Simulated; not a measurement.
**From CoSi to CoSn**

System: CoSi (8 atoms in the cell).
Method of the first run: DFT PBEsol, scalar-relativistic, plane waves, PAW, spin-polarised.
System of the second run: CoSn (8 atoms in the cell).

On the first run: The structure derives from an entry of the Crystallography Open Database. On the second run: The structure was made by swapping elements on the sites of another compound; it need not be a known phase. It belongs to a series of runs on one base structure; here: Si -> Sn on all its sites. Text and figures count atoms from 1; the logs count them from 0 in places.

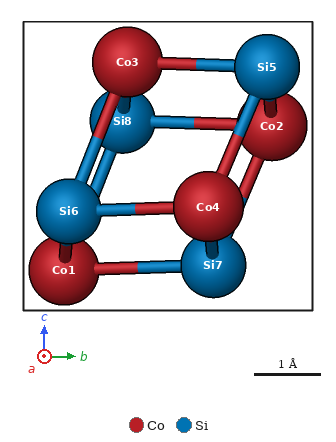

Fig. 1: The structure as given in the input (ball-and-stick view of the cell of the calculation, along the a axis; atoms are numbered from 1 in the order of the input). An atom can appear more than once, as a periodic image. Near neighbours in the periodic cell (some may lie outside the picture): Co has 7 Si at 2.28 to 2.47 Å; Si has 7 Co at 2.28 to 2.47 Å.

## The input, the first run
```yaml
crystal:
  lattice:
    - [4.438, 0.0, 0.0]
    - [0.0, 4.438, 0.0]
    - [0.0, 0.0, 4.438]
  atoms:
    - { symbol: Co, position: [0.14, 0.14, 0.14], spin: 3.0 }
    - { symbol: Co, position: [0.36, 0.86, 0.64], spin: 3.0 }
    - { symbol: Co, position: [0.64, 0.36, 0.86], spin: 3.0 }
    - { symbol: Co, position: [0.86, 0.64, 0.36], spin: 3.0 }
    - { symbol: Si, position: [0.843, 0.843, 0.843] }
    - { symbol: Si, position: [0.657, 0.157, 0.343] }
    - { symbol: Si, position: [0.343, 0.657, 0.157] }
    - { symbol: Si, position: [0.157, 0.343, 0.657] }
basis:
  ecutwfc: 420
kpoints:
  mp_grid: { grid: [4, 4, 4] }
hamiltonian:
  xc: pbesol
scf:
  occupations: { method: gaussian, width: 0.1 }
  lower_state_search: "off"
output:
  forces: true
  stress: true
  eigenvalues: true
  populations: true
magnetization:
  spin_polarized: true
```

Command:
```bash
dft run input.yaml --threads 2 --pin off --max-ram 5120MiB --backend cpu --events-out ev --progress --plain --runs-dir out
```

Hardware: 2 threads of AMD EPYC (Zen 5), 32 GiB of memory available, shared host.

## Output, shortened to warnings, some set-up lines, iterations and results (the first run)
```
WARN: the starting moments were not kept: the SCF closed with an absolute magnetisation of 7.2e-6 μB, where they sum to 12 μB in size (4 sites). That is at most 0.1 of that sum. Measured as dr2_m measures the in/out step, that magnetisation stands 9.2e-12 eV from none, at or under the dr2_threshold of 1.0e-7 eV: it is no larger than a step whose dr2_m would equal this threshold. The system may …
Basis set: ecut = 420 eV, 1743 PW (Γ), exchange–correlation on 60×60×60 points (8 copies of the dense FFT grid, shifted against one another)
Symmetry: 12 space group operations
k-points: 11 of 64 (time reversal used)
Initial density: superposition of atomic densities (chi_scale 0.1, normalization cell)
[...]
SCF iter   1: F=—  HF=-22860.351179 eV  |F-HF|=—  |Δ(HF+E_count)|=         —  Δρ=1.91e-1 (↑1.54e-1 ↓1.91e-1)  dr2=4.33e0  dr2_m=2.34e1  M=3.333 μB ∫|m|=5.182 μB  β_m=0.30  …
SCF iter   2: F=—  HF=-22859.955444 eV  |F-HF|=—  |Δ(HF+E_count)|=   3.96e-1  Δρ=1.74e-1 (↑1.74e-1 ↓1.56e-1)  dr2=1.42e0  dr2_m=2.16e1  M=3.602 μB ∫|m|=5.616 μB  β_m=0.30  …
SCF iter   3: F=—  HF=-22861.249109 eV  |F-HF|=—  |Δ(HF+E_count)|=    1.29e0  Δρ=1.34e-1 (↑1.31e-1 ↓1.34e-1)  dr2=1.17e0  dr2_m=1.38e1  M=3.167 μB ∫|m|=4.920 μB  β_m=0.57  …
SCF iter   4: F=—  HF=-22864.339004 eV  |F-HF|=—  |Δ(HF+E_count)|=    3.09e0  Δρ=1.02e-1 (↑1.02e-1 ↓2.31e-2)  dr2=7.52e0  dr2_m=1.36e0  M=1.102 μB ∫|m|=2.095 μB  β_m=0.46  …
SCF iter   5: F=—  HF=-22863.485476 eV  |F-HF|=—  |Δ(HF+E_count)|=   8.54e-1  Δρ=2.16e-2 (↑2.15e-2 ↓2.16e-2)  dr2=2.24e-2  dr2_m=3.50e-1  M=0.407 μB ∫|m|=1.112 μB  β_m=0.73  …
SCF iter   6: F=—  HF=-22863.666292 eV  |F-HF|=—  |Δ(HF+E_count)|=   1.81e-1  Δρ=8.78e-3 (↑8.78e-3 ↓5.61e-3)  dr2=7.88e-2  dr2_m=2.26e-2  M=0.073 μB ∫|m|=0.308 μB  β_m=0.87  …
SCF iter   7: F=—  HF=-22863.693716 eV  |F-HF|=—  |Δ(HF+E_count)|=   2.74e-2  Δρ=2.73e-3 (↑2.73e-3 ↓1.50e-3)  dr2=1.19e-2  dr2_m=3.80e-4  M=0.011 μB ∫|m|=0.033 μB  β_m=0.83  …
SCF iter   8: F=—  HF=-22863.692583 eV  |F-HF|=—  |Δ(HF+E_count)|=   1.13e-3  Δρ=1.33e-3 (↑1.33e-3 ↓1.18e-3)  dr2=3.18e-3  dr2_m=1.61e-5  M=-0.000 μB ∫|m|=0.003 μB  β_m=0.91  …
SCF iter   9: F=—  HF=-22863.692336 eV  |F-HF|=—  |Δ(HF+E_count)|=   2.47e-4  Δρ=5.25e-4 (↑1.97e-4 ↓5.25e-4)  dr2=2.29e-4  dr2_m=2.76e-5  M=0.003 μB ∫|m|=0.006 μB  β_m=0.78  …
SCF iter  10: F=—  HF=-22863.692294 eV  |F-HF|=—  |Δ(HF+E_count)|=   4.17e-5  Δρ=1.81e-4 (↑1.81e-4 ↓4.55e-5)  dr2=2.65e-5  dr2_m=5.16e-6  M=0.001 μB ∫|m|=0.003 μB  β_m=0.89  …
SCF iter  11: F=—  HF=-22863.692292 eV  |F-HF|=—  |Δ(HF+E_count)|=   2.44e-6  Δρ=3.17e-5 (↑2.23e-5 ↓3.17e-5)  dr2=2.04e-6  dr2_m=2.30e-8  M=-0.000 μB ∫|m|=0.000 μB  β_m=0.94  …
SCF iter  12: F=-22863.692292 eV  HF=-22863.692292 eV  |F-HF|=3.46e-8  |Δ(HF+E_count)|=   2.39e-7  Δρ=7.58e-6 (↑7.58e-6 ↓2.11e-6)  dr2=6.14e-8  dr2_m=7.26e-9  M=0.000 μB …
SCF iter  13: F=-22863.692292 eV  HF=-22863.692292 eV  |F-HF|=1.07e-9  |Δ(HF+E_count)|=   3.35e-9  Δρ=8.26e-7 (↑8.26e-7 ↓5.58e-7)  dr2=1.38e-9  dr2_m=7.36e-11  M=-0.000 μB …
SCF 1 converged in 13 iterations: F = -22863.692292 eV  dr2 = 1.38e-9
SCF converged after 13 iterations
Magnetization: -0.0000 μB (42.0000 up, 42.0000 down)
Absolute magnetization: 0.0000 μB (∫|ρ↑−ρ↓|, with the PAW one-centre terms)
Spin contamination: 0.0000 ħ² per cell (⟨S²⟩ above its minimum at these occupations)
Per-site moments (μB) at R_I (Å): [(-5.255123335056654e-7, 0.941734167307408), (-5.255123335773947e-7, 0.941734167307408), (-5.255123335165347e-7, 0.941734167307408), (-5.255123339405093e-7, 0.941734167307408), (-1.4479244533166416e-7, 0.941734167307408), (-1.447924457440257e-7, 0.941734167307408), …
Free energy (F): -22863.692292 eV
Harris-Foulkes:  -22863.692292 eV  (|F-HF|=1.07e-9)
Internal energy: -22863.683837 eV  (E = F + TS)
E sigma→0 (E₀):  -22863.688064 eV
Entropy (-TS):   -0.008455 eV (-1.057 meV/atom)
Fermi energy:    16.508011 eV
--- Per-component energies (eV) ---
  E_band       = -957.243539
  E_kinetic    = 2010.195425
  E_local      = -14256.274015  (includes V_loc(G=0)·N_el)
  E_nonlocal   = 1929.349300
  E_hartree    = 6177.868693
  E_xc         = -862.902807
  E_vxc        = -1023.005128  (∫ρ·V_xc dr)
  E_paw        = -7933.647855  (= ΣΔE_a)
  E_vpaw       = -1973.251878  (= ΣTr[D̂ρ^β])
  E_aug_tail   = 0.000304  (compensation charges beyond the density's cutoff)
  E_ewald      = -9929.152802
  E_core_change = 0.879920  (= ΣΔE_core)
  E_smearing   = -0.008455  (= −TS)
  E_closure    = -0.000000  (closes the sum)
  Σ components = -22863.692292   (vs F -22863.692292, Δ=0.00e0)
--- Forces (eV/Å), atoms counted from 1 ---
  atom   1  Co     0.13171560     0.13171560     0.13171560
  atom   2  Co    -0.13171560    -0.13171560     0.13171560
  atom   3  Co     0.13171560    -0.13171560    -0.13171560
  atom   4  Co    -0.13171560     0.13171560    -0.13171560
  atom   5  Si    -0.03815684    -0.03815684    -0.03815684
  atom   6  Si     0.03815684     0.03815684    -0.03815684
  atom   7  Si    -0.03815684     0.03815684     0.03815684
  atom   8  Si     0.03815684    -0.03815684     0.03815684
  max |Σ_I F_I| component: 1.04e-16 eV/Å
--- Stress (GPa, compression-positive) ---
       -7.184809      -0.000000      -0.000000
       -0.000000      -7.184809       0.000000
        0.000000       0.000000      -7.184809
  P = ⅓ Tr σ = -7.1848 GPa (-71.848 kbar)
--- Löwdin populations: 8 sites ---
  site symbol       q [e]    m [muB]
     0     Co     16.6359    -0.0000
     1     Co     16.6359    -0.0000
     2     Co     16.6359    -0.0000
     3     Co     16.6359    -0.0000
     4     Si      4.0917    -0.0000
     5     Si      4.0917    -0.0000
     6     Si      4.0917    -0.0000
     7     Si      4.0917    -0.0000
[...]
```

The input of the second run differs as follows (lines with − go, lines with + come):
```diff
-    - [4.438, 0.0, 0.0]
-    - [0.0, 4.438, 0.0]
-    - [0.0, 0.0, 4.438]
+    - [4.7249180038, 0.0, 0.0]
+    - [0.0, 4.7249180038, 0.0]
+    - [0.0, 0.0, 4.7249180038]
-    - { symbol: Co, position: [0.14, 0.14, 0.14], spin: 3.0 }
-    - { symbol: Co, position: [0.36, 0.86, 0.64], spin: 3.0 }
-    - { symbol: Co, position: [0.64, 0.36, 0.86], spin: 3.0 }
-    - { symbol: Co, position: [0.86, 0.64, 0.36], spin: 3.0 }
-    - { symbol: Si, position: [0.843, 0.843, 0.843] }
-    - { symbol: Si, position: [0.657, 0.157, 0.343] }
-    - { symbol: Si, position: [0.343, 0.657, 0.157] }
-    - { symbol: Si, position: [0.157, 0.343, 0.657] }
+    - { symbol: Co, position: [0.1456446743, 0.1456446743, 0.1456446743], spin: 3.0 }
+    - { symbol: Co, position: [0.3543553257, 0.8543553257, 0.6456446743], spin: 3.0 }
+    - { symbol: Co, position: [0.6456446743, 0.3543553257, 0.8543553257], spin: 3.0 }
+    - { symbol: Co, position: [0.8543553257, 0.6456446743, 0.3543553257], spin: 3.0 }
+    - { symbol: Sn, position: [0.8433288496, 0.8433288496, 0.8433288496] }
+    - { symbol: Sn, position: [0.6566711504, 0.1566711504, 0.3433288496] }
+    - { symbol: Sn, position: [0.3433288496, 0.6566711504, 0.1566711504] }
+    - { symbol: Sn, position: [0.1566711504, 0.3433288496, 0.6566711504] }
```

Predict how the results change.

The total energies belong to different systems, so their difference says nothing on which is more stable or more accurate. The pressure goes from −7.18 to 28.29 GPa. The largest force goes from 0.228 to 0.354 eV/Å. The volume per atom goes from 10.93 to 13.19 Å³. The number of SCF iterations is the same. The plane waves at Γ go from 1743 to 2103. On the same kind of shared host the second run took about 1.4 times as long.

## Output, shortened to warnings, some set-up lines, iterations and results (the second run)
```
WARN: the starting moments were not kept: the SCF closed with an absolute magnetisation of 9.4e-6 μB, where they sum to 12 μB in size (4 sites). That is at most 0.1 of that sum. Measured as dr2_m measures the in/out step, that magnetisation stands 2.4e-11 eV from none, at or under the dr2_threshold of 1.0e-7 eV: it is no larger than a step whose dr2_m would equal this threshold. The system may …
Basis set: ecut = 420 eV, 2103 PW (Γ), exchange–correlation on 64×64×64 points (8 copies of the dense FFT grid, shifted against one another)
Symmetry: 12 space group operations
k-points: 11 of 64 (time reversal used)
Initial density: superposition of atomic densities (chi_scale 0.1, normalization cell)
[...]
SCF iter   1: F=—  HF=-44169.035040 eV  |F-HF|=—  |Δ(HF+E_count)|=         —  Δρ=2.32e-1 (↑1.06e-1 ↓2.32e-1)  dr2=2.13e1  dr2_m=2.69e1  M=3.083 μB ∫|m|=4.551 μB  β_m=0.30  …
SCF iter   2: F=—  HF=-44166.731732 eV  |F-HF|=—  |Δ(HF+E_count)|=    2.30e0  Δρ=1.65e-1 (↑1.65e-1 ↓1.38e-1)  dr2=2.33e0  dr2_m=2.17e1  M=3.677 μB ∫|m|=5.602 μB  β_m=0.30  …
SCF iter   3: F=—  HF=-44167.788693 eV  |F-HF|=—  |Δ(HF+E_count)|=    1.06e0  Δρ=1.24e-1 (↑1.18e-1 ↓1.24e-1)  dr2=2.12e0  dr2_m=1.39e1  M=3.246 μB ∫|m|=4.880 μB  β_m=0.63  …
SCF iter   4: F=—  HF=-44172.792108 eV  |F-HF|=—  |Δ(HF+E_count)|=    5.00e0  Δρ=1.32e-1 (↑1.32e-1 ↓6.52e-2)  dr2=2.37e1  dr2_m=1.12e0  M=1.288 μB ∫|m|=2.186 μB  β_m=0.47  …
SCF iter   5: F=—  HF=-44169.727037 eV  |F-HF|=—  |Δ(HF+E_count)|=    3.07e0  Δρ=2.70e-2 (↑2.70e-2 ↓1.52e-2)  dr2=1.83e-1  dr2_m=3.83e-1  M=0.464 μB ∫|m|=1.152 μB  β_m=0.74  …
SCF iter   6: F=—  HF=-44169.893347 eV  |F-HF|=—  |Δ(HF+E_count)|=   1.66e-1  Δρ=1.10e-2 (↑1.10e-2 ↓8.84e-3)  dr2=2.83e-1  dr2_m=1.47e-2  M=0.054 μB ∫|m|=0.243 μB  β_m=0.86  …
SCF iter   7: F=—  HF=-44169.887482 eV  |F-HF|=—  |Δ(HF+E_count)|=   5.87e-3  Δρ=2.42e-3 (↑1.30e-3 ↓2.42e-3)  dr2=7.13e-3  dr2_m=4.17e-4  M=0.010 μB ∫|m|=0.038 μB  β_m=0.91  …
SCF iter   8: F=—  HF=-44169.889527 eV  |F-HF|=—  |Δ(HF+E_count)|=   2.04e-3  Δρ=2.40e-3 (↑1.78e-3 ↓2.40e-3)  dr2=1.14e-2  dr2_m=1.10e-4  M=0.005 μB ∫|m|=0.017 μB  β_m=0.91  …
SCF iter   9: F=—  HF=-44169.888267 eV  |F-HF|=—  |Δ(HF+E_count)|=   1.26e-3  Δρ=3.15e-4 (↑3.15e-4 ↓9.16e-5)  dr2=7.65e-5  dr2_m=3.19e-5  M=0.003 μB ∫|m|=0.008 μB  β_m=0.84  …
SCF iter  10: F=—  HF=-44169.888288 eV  |F-HF|=—  |Δ(HF+E_count)|=   2.06e-5  Δρ=2.09e-4 (↑2.09e-4 ↓1.73e-4)  dr2=1.12e-4  dr2_m=4.96e-7  M=0.000 μB ∫|m|=0.001 μB  β_m=0.92  …
SCF iter  11: F=—  HF=-44169.888276 eV  |F-HF|=—  |Δ(HF+E_count)|=   1.15e-5  Δρ=2.13e-5 (↑2.13e-5 ↓2.07e-5)  dr2=9.43e-7  dr2_m=5.26e-9  M=-0.000 μB ∫|m|=0.000 μB  β_m=0.96  …
SCF iter  12: F=-44169.888276 eV  HF=-44169.888276 eV  |F-HF|=2.57e-8  |Δ(HF+E_count)|=   1.18e-7  Δρ=3.30e-6 (↑3.30e-6 ↓2.16e-6)  dr2=3.53e-8  dr2_m=6.27e-10  M=-0.000 μB …
SCF iter  13: F=-44169.888276 eV  HF=-44169.888276 eV  |F-HF|=2.94e-9  |Δ(HF+E_count)|=   5.11e-9  Δρ=9.97e-7 (↑8.29e-7 ↓9.97e-7)  dr2=3.08e-9  dr2_m=3.23e-11  M=-0.000 μB …
SCF 1 converged in 13 iterations: F = -44169.888276 eV  dr2 = 3.08e-9
SCF converged after 13 iterations
Magnetization: -0.0000 μB (62.0000 up, 62.0000 down)
Absolute magnetization: 0.0000 μB (∫|ρ↑−ρ↓|, with the PAW one-centre terms)
Spin contamination: 0.0000 ħ² per cell (⟨S²⟩ above its minimum at these occupations)
Per-site moments (μB) at R_I (Å): [(-1.2424282895768339e-6, 1.0205628076479314), (-1.2424282892682354e-6, 1.0205628076479314), (-1.2424282894648379e-6, 1.0205628076479314), (-1.2424282894313416e-6, 1.0205628076479314), (1.118088726078828e-8, 1.0205628076479314), (1.1180887203180764e-8, …
Free energy (F): -44169.888276 eV
Harris-Foulkes:  -44169.888276 eV  (|F-HF|=2.94e-9)
Internal energy: -44169.879657 eV  (E = F + TS)
E sigma→0 (E₀):  -44169.883967 eV
Entropy (-TS):   -0.008619 eV (-1.077 meV/atom)
Fermi energy:    19.918543 eV
--- Per-component energies (eV) ---
  E_band       = -702.501900
  E_kinetic    = 2615.768514
  E_local      = -14019.834121  (includes V_loc(G=0)·N_el)
  E_nonlocal   = 1737.889839
  E_hartree    = 6811.565561
  E_xc         = -2161.056027
  E_vxc        = -1224.572152  (∫ρ·V_xc dr)
  E_paw        = -22230.816933  (= ΣΔE_a)
  E_vpaw       = -3434.890994  (= ΣTr[D̂ρ^β])
  E_aug_tail   = 0.000226  (compensation charges beyond the density's cutoff)
  E_ewald      = -16925.289752
  E_core_change = 1.893036  (= ΣΔE_core)
  E_smearing   = -0.008619  (= −TS)
  E_closure    = 0.000000  (closes the sum)
  Σ components = -44169.888276   (vs F -44169.888276, Δ=0.00e0)
--- Forces (eV/Å), atoms counted from 1 ---
  atom   1  Co     0.06028347     0.06028347     0.06028347
  atom   2  Co    -0.06028347    -0.06028347     0.06028347
  atom   3  Co     0.06028347    -0.06028347    -0.06028347
  atom   4  Co    -0.06028347     0.06028347    -0.06028347
  atom   5  Sn    -0.20422047    -0.20422047    -0.20422047
  atom   6  Sn     0.20422047     0.20422047    -0.20422047
  atom   7  Sn    -0.20422047     0.20422047     0.20422047
  atom   8  Sn     0.20422047    -0.20422047     0.20422047
  max |Σ_I F_I| component: 5.55e-17 eV/Å
--- Stress (GPa, compression-positive) ---
       28.287201      -0.000000       0.000000
       -0.000000      28.287201       0.000000
        0.000000       0.000000      28.287201
  P = ⅓ Tr σ = 28.2872 GPa (282.872 kbar)
--- Löwdin populations: 8 sites ---
  site symbol       q [e]    m [muB]
     0     Co     16.7043    -0.0000
     1     Co     16.7043    -0.0000
     2     Co     16.7043    -0.0000
     3     Co     16.7043    -0.0000
     4     Sn     14.0734     0.0000
     5     Sn     14.0734     0.0000
     6     Sn     14.0734     0.0000
     7     Sn     14.0734     0.0000
[...]
```

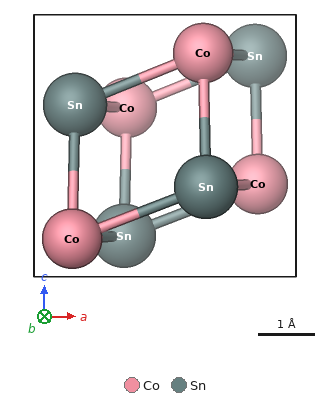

Fig. 2: The input structure of the second run (ball-and-stick view of the cell of the calculation, along the b axis). An atom can appear more than once, as a periodic image.

## The two runs side by side

| quantity | the first run | the second run |
| --- | --- | --- |
| outcome | converged | converged |
| free energy per atom (eV) | −2857.9615 | −5521.2360 |
| energy per atom, smearing taken to zero (eV) | −2857.9610 | −5521.2355 |
| gap on the mesh (eV) | 0.00 | 0.00 |
| net moment of the cell (μB) | 0.00 | 0.00 |
| absolute moment of the cell (μB) | 0.00 | 0.00 |
| pressure (GPa) | −7.18 | 28.29 |
| volume per atom (Å³) | 10.93 | 13.19 |
| largest force (eV/Å) | 0.228 | 0.354 |
| SCF iterations | 13 | 13 |
| irreducible k-points | 11 | 11 |
| plane waves at Γ | 1743 | 2103 |
| wall time (shared host) | 3.4 s | 4.8 s |

For both runs: Warnings: starting moments were lost or changed. For the first run: The cell is under a tension of 7.2 GPa at this level, so it is not at its volume of zero pressure. For the second run: The cell is under a pressure of 28 GPa at this level, so it is not at its volume of zero pressure.
